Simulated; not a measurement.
Here is a crystal structure:

```xyz
12
Lattice="6.2608 0.0000 0.0000 0.0000 6.2608 0.0000 0.0000 0.0000 5.0494" Properties=species:S:1:pos:R:3 pbc="T T T"
Ta    5.2366    4.1545    2.5247
Ta    5.2366    2.1062    0.0000
Ta    1.0242    2.1062    2.5247
Ta    1.0242    4.1545    0.0000
Si    0.0000    0.0000    3.7871
Si    0.0000    0.0000    1.2624
Ta    2.1062    1.0242    0.0000
Ta    2.1062    5.2366    2.5247
Ta    4.1545    5.2366    0.0000
Ta    4.1545    1.0242    2.5247
Si    3.1304    3.1304    1.2624
Si    3.1304    3.1304    3.7871
```

### Give a crystallographic description of this input.

Chemical formula Ta2Si. Space group: I4/mcm (No. 140). Lattice: body-centred tetragonal. It has 12 atoms to the cell (8 Ta, 4 Si). Counting contacts within bonding distance, the coordination numbers are Ta 7 and Si 10. Not all metal-metal contacts are counted.

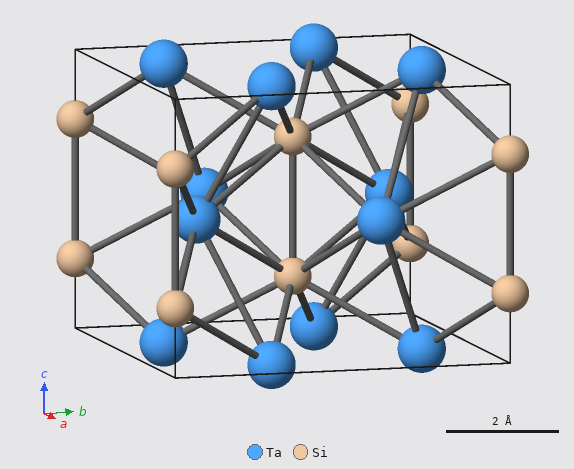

Crystal structure, ball-and-stick style, seen slightly off an axis. The edges of the conventional unit cell are marked.

The structure comes from a structure listed in the Materials Project. The cell was then strained or its atoms displaced on purpose. It was the input of a calculation with the program.

At this level of theory the cell isn't at rest (stretched, at -6 GPa), so its distances can differ from those at equilibrium, the more so the softer the solid.

A run of the r2SCAN single point behind this (6 atoms in its input) took 1.7 min of wall time on one thread of Arm Neoverse V1, with a peak memory of 0.94 GiB. Launch command: `dft run input.yaml --threads 1 --pin off --max-ram 2560MiB --backend cpu --events-out ev --progress --plain --runs-dir out`. The host was shared with other jobs. The program was a development build.
